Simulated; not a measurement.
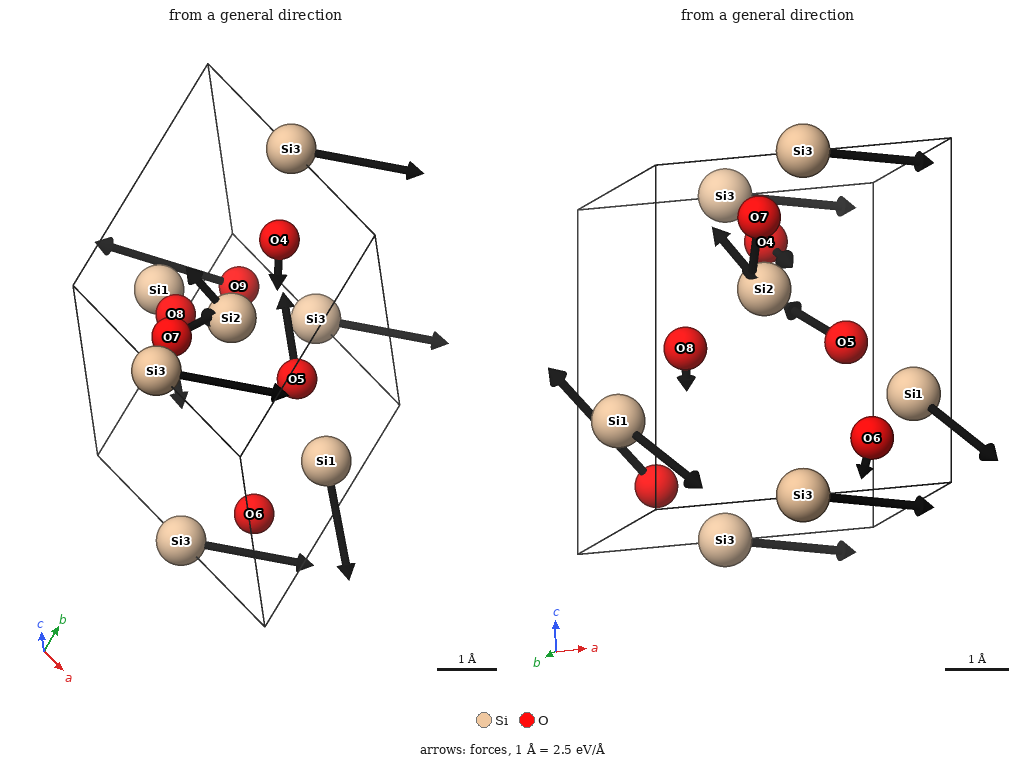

Spheres-only model, viewed from two general directions. One simulation cell is framed, with atoms on its boundary repeated. The arrows are the computed forces on the atoms.

System: SiO$_{2}$. Level of theory and settings: unnamed code, DFT LDA, scalar-relativistic, plane waves, PAW, plane waves up to 420 eV, a 6×6×4 grid in reciprocal space, Gaussian smearing of 0.05 eV, no spin polarisation.

### Is the structure at a minimum of the energy?

No. The atoms still feel forces of up to about 6.4 eV/Å, far above a usual threshold of 0.01 to 0.03 eV/Å.

### Find the atom with the largest force.

O9, about 6.4 eV/Å.

Origin of the cell: a structure listed in the Materials Project. The cell was then strained or its atoms displaced on purpose. The program was used for an electronic-structure calculation on it.

Time and hardware: the LDA single point behind this (9 atoms in its input) took 46 s of wall time on 2 threads of AMD EPYC (Zen 3), with a peak memory of 0.49 GiB. The host was shared with other jobs. The program was a development build.
